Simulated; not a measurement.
AlP

The calculation's input:

```
crystal:
  lattice:
    - [5.5068011467, 0.0, 0.0]
    - [0.0, -5.5068011467, 0.0]
    - [0.0, 0.0, -5.5068011467]
  atoms:
    - { symbol: Al, position: [-0.0102724869, -0.0102724869, 0.0] }
    - { symbol: Al, position: [0.5, 0.5, 0.0] }
    - { symbol: Al, position: [0.5, 0.0, 0.5] }
    - { symbol: Al, position: [0.0, 0.5, 0.5] }
    - { symbol: P, position: [0.75, 0.75, 0.75] }
    - { symbol: P, position: [0.25, 0.25, 0.75] }
    - { symbol: P, position: [0.25, 0.75, 0.25] }
    - { symbol: P, position: [0.75, 0.25, 0.25] }
basis:
  ecutwfc: 420
kpoints:
  mp_grid: { grid: [6, 6, 6] }
hamiltonian:
  xc: pbe
scf:
  occupations: { method: gaussian, width: 0.05 }
output:
  forces: true
  stress: true
  eigenvalues: true
  write_density: true
  write_potential: true
  elf: true
  volumetric_format: npy
```

Command:

```sh
dft run input.yaml --threads 1 --pin off --max-ram 2560MiB --backend cpu --events-out ev --progress --plain --runs-dir out
```

Below, planes, directions and counts refer to the conventional cell (a = 7.79 Å, b = 7.79 Å, c = 5.51 Å, α = 90.00°, β = 90.00°, γ = 90.00°).

Space group Cm; changed on purpose from its base cell (atom 1 (Al) moved +0.080 A towards its neighbour atom 2 (Al) at 3.894 A); not relaxed (largest force 0.9 eV/Å).

These are results of DFT PBE, scalar-relativistic, plane waves, PAW, not measurements.

The density is the valence pseudo-density of a PAW calculation; it isn't the true density close to the nuclei.

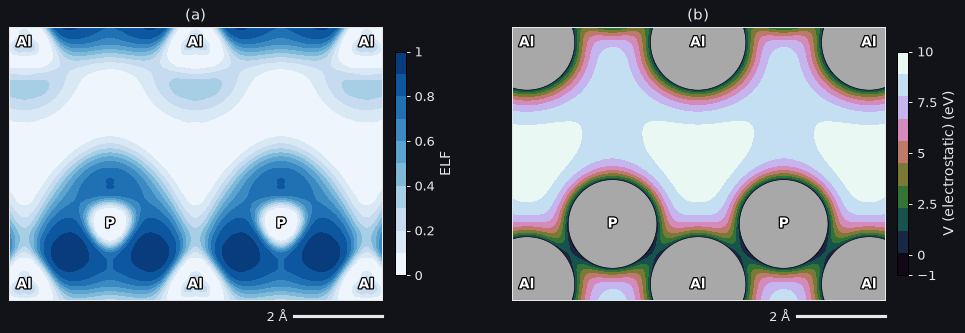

Figure 1. (a) ELF; (b) electrostatic potential energy of an electron on the (100) plane of the conventional cell. Grey discs cover the atomic cores in the potential map.

Read the bonding off the picture.

Answer.
- The plane passes through Al and P nuclei.
- Al–P (2.39 Å): the ELF peaks at about 0.95 between the atoms, as expected for localised, covalent bonding.
- Outside the cores the potential energy rises away from the atoms and is highest about 2.3 Å from the nearest atoms; its zero is arbitrary.

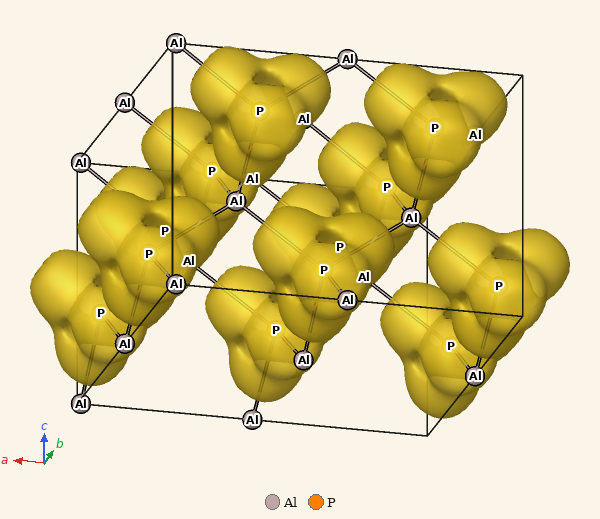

Figure 2. Isosurface of the ELF at 0.75 (yellow), seen at an oblique angle. Core shells and regions of very low density are left out. Sticks mark near contacts.

Where are the electrons localised?

Answer. The ELF exceeds this value in eight regions on P in which the atom's valence shell and bonds are merged, counted in one cell of 16 atoms. Any copies at cell faces, edges or corners count once.


Al–P (2.32 Å): the ELF peaks at about 0.95 between the atoms; a covalent bond. Al–P (2.38 Å): the ELF peaks at about 0.95 between the atoms; a shared electron pair.

Metal or insulator at this level of theory?

Answer. It is gapped, with a Kohn–Sham gap of 1.5 eV at the computed k-points (the band edges may lie off the mesh, which would make the gap smaller).

Time and hardware: the PBE single point behind this (8 atoms in its input) needed 30 s (wall time) on one thread of Arm Neoverse V2, with a peak memory of 0.47 GiB. The host was shared with other jobs. The program was a development build.
